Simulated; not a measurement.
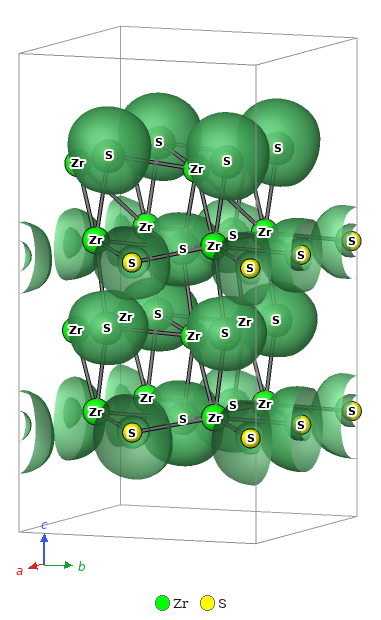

Figure. ZrS (slab). Isosurface of the ELF at 0.65 (green), seen slightly off an axis. Only the valence region is drawn (cores and ρ < 0.01 e/Å³ removed). Sticks mark near contacts.

Not relaxed (largest force component 1.4 eV/Å).

All numbers below come from DFT PBE, scalar-relativistic, plane waves, PAW.

In a PAW calculation such maps are meaningful between the atoms, not at the nuclei.

### What do the ELF domains correspond to?

The ELF exceeds this value in four regions wrapped around S (the valence shell of each), counted in one cell of 8 atoms. Counts are for one cell; the picture repeats the cell along the surface. Profiles from the grid: Zr–S (2.52 Å): the ELF peaks at about 0.85 in the valence shell of S, 0.8 Å from its nucleus, and is about 0.30 at the midpoint: no shared electron pair shows on this line. Zr–Zr (3.05 Å): the ELF is about 0.40 at the midpoint.

Cost: the PBE single point behind this (8 atoms in its input) took 16 s of wall time on 4 threads of Intel Xeon 6975P-C (Granite Rapids), with a peak memory of 1.2 GiB. The host was shared, so the time is rough. The program was a development build.
